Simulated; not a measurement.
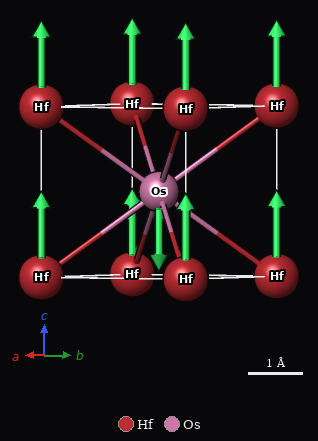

The lowest optical mode of a crystal of HfOs, space group Pm-3m (No. 221), at the zone centre. The green arrows give the relative displacements of the atoms. A ball-and-stick model of the cell of the calculation, seen from a free direction.

All numbers below come from DFT LDA, scalar-relativistic, plane waves, PAW.

Input
```yaml
crystal:
  lattice:
    - [3.199928078, 0.0, 0.0]
    - [0.0, 3.199928078, 0.0]
    - [0.0, 0.0, 3.199928078]
  atoms:
    - { symbol: Hf, position: [0.0, 0.0, 0.0] }
    - { symbol: Os, position: [0.5, 0.5, 0.5] }
basis:
  ecutwfc: 420
kpoints:
  mp_grid: { grid: [14, 14, 14] }
hamiltonian:
  xc: lda
scf:
  occupations: { method: fermi_dirac, width: 0.15 }
output:
  eigenvalues: true
phonons:
  method: dfpt
  eigenvectors: true
```

Launched with:
```bash
dft run input.yaml --threads 1 --pin off --max-ram 3072MiB --backend cpu --events-out ev --progress --plain --runs-dir out
```

The frequencies depend somewhat on the k-mesh and the smearing.

Is this crystal at a minimum with respect to the drawn distortion?

Answer. Yes: this softest mode has a real frequency, and so have all others here. That speaks for this wave vector alone: the rest of the zone isn't judged here. This is the T₁u mode (triply degenerate; one member of the set is drawn) at 19.7 meV, the only optical level, infrared-active by symmetry. The Hf sublattice moves against the Os sublattice, along c; the kinetic energy is shared as Hf 52 %, Os 48 %. In this calculation the crystal has no gap, so free carriers would screen its infrared response.

Time and hardware: a run of the LDA phonon calculation behind this needed 75 s of wall time on one thread of Arm Neoverse V1, with a peak memory of 0.97 GiB. The host was shared, so the time is rough. The program was a development build.
